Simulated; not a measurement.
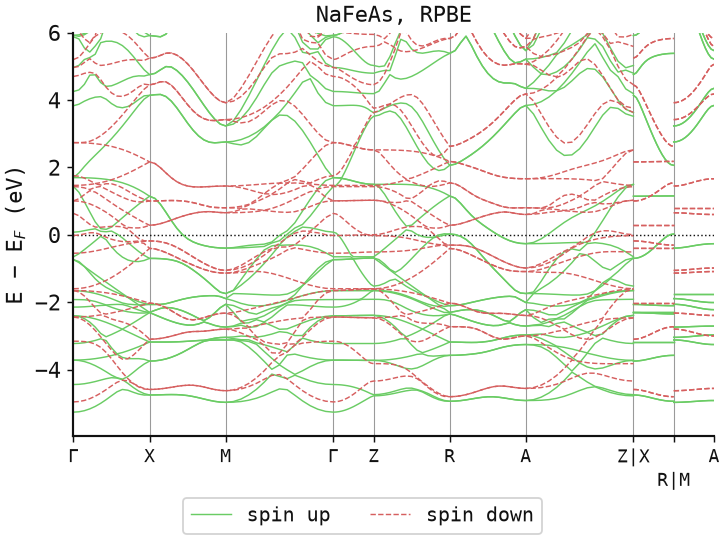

Band structure. Energies are counted from the Fermi level.

### Which Bravais lattice do the labels of the path belong to?

A primitive tetragonal lattice: the path Γ–X–M–Γ–Z–R–A–Z|X–R|M–A runs through the special points of its Brillouin zone.

System: NaFeAs, space group P4/nmm, 6 atoms in the cell.

```xyz
6
Lattice="3.8768 0.0000 0.0000 0.0000 3.8768 0.0000 0.0000 0.0000 7.3222" Properties=species:S:1:pos:R:3 pbc="T T T"
As    0.0000    1.9384    5.7573
As    1.9384    0.0000    1.5649
Fe    1.9384    1.9384    0.0000
Fe    0.0000    0.0000    0.0000
Na    1.9384    0.0000    4.7068
Na    0.0000    1.9384    2.6154
```

Level of theory: RPBE, built-in PAW, collinear spin, ferromagnetic start, no spin-orbit coupling, 7×7×4 k mesh, 420 eV cutoff, Fermi-Dirac smearing of 0.05 eV.

### Does this material conduct, going by its bands?

A metal: bands cross the Fermi level along this path.

### Which levels at A lie nearest to the Fermi level?

At A the nearest levels lie 0.26 eV below and 0.60 eV above the Fermi level.

The run ends ferromagnetic, with 4.79 μB a cell. Spin-orbit coupling is left out, which matters for As. The magnetic state is the one that this start led to; another may lie lower. The PAW data sets were made with another functional. The cell is a database's computed one. Bands are joined in order of energy, so crossings between the computed points show as kinks or gaps.

Run time: the RPBE band structure behind this (6 atoms in its input) took 16 s of wall time on 2 threads of AMD EPYC 9R45 (Zen 5), with a peak memory of 0.94 GiB. Launch command: `dft run input.yaml --threads 2 --pin off --max-ram 5632MiB --backend cpu --events-out ev --progress --plain --runs-dir out`. The host was shared with other jobs. The program was a development build.
